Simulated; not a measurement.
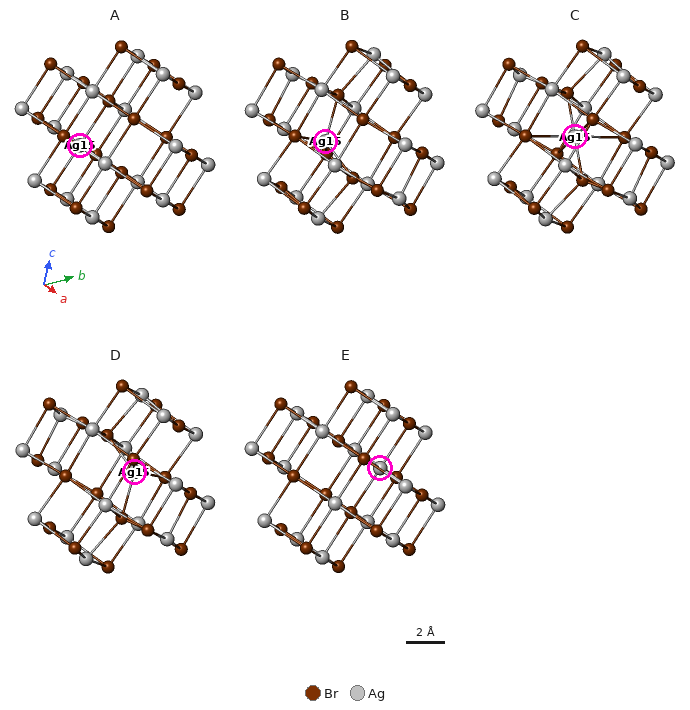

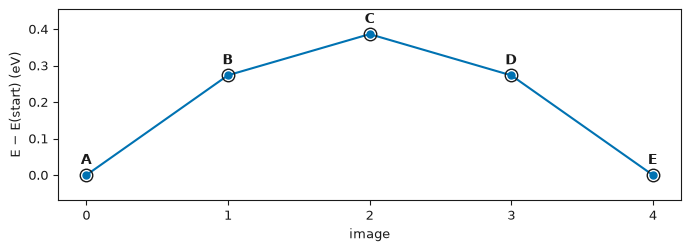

A search for the minimum-energy path of a defect cell of composition Ag₇Br₈ with an Ag vacancy (15 atoms in the cell) by the nudged elastic band. Images are numbered from 0 (start) to 4 (end). Frames A to E are images 0, 1, 2, 3, 4. Style: ball-and-stick. Shown: the atoms within 5.6 Å of the middle of the path, slightly off an axis. The moving atom is ringed, with any periodic copies. Bonds to atoms that aren't drawn are left out.

Theory: DFT, PAW plane waves, PBE. Set-up: plane-wave cutoff 420 eV; k-point mesh 2 × 2 × 2; cold smearing 0.15 eV; 3 movable images; climbing image; force threshold 0.05 eV/Å; iteration limit 40.

### Read off the barrier and say what moves.

The two ends have the same energy, and the highest point, image 2, lies 0.39 eV above the start. It is a vacancy jump: a nearby atom moves into the empty site and leaves its own site empty. An Ag atom travels furthest, 4.05 Å from end to end, along +b, on a straight line. At the highest image its nearest neighbour (Br) is 2.45 Å away, against 2.86 Å at the start, and the surrounding atoms stand up to 0.44 Å off the mean of their end positions. The band converged in 7 iterations. The largest component of the band force went from 7.8 to 0.035 eV/Å. The climbing image converged on the top of the path. Its curvatures weren't checked.

Limits of the set-up: the cell has an odd number of electrons but was run without spin polarisation; the k-point mesh may be coarse for a cell with partly filled bands; the periodic images lie only 8.1 Å apart, so the values are limited by the cell's size.

Cost: 2.3 min on 4 threads of Intel(R) Xeon(R) Platinum 8488C (Sapphire Rapids), with other jobs on the host, peak memory 1.8 GiB.
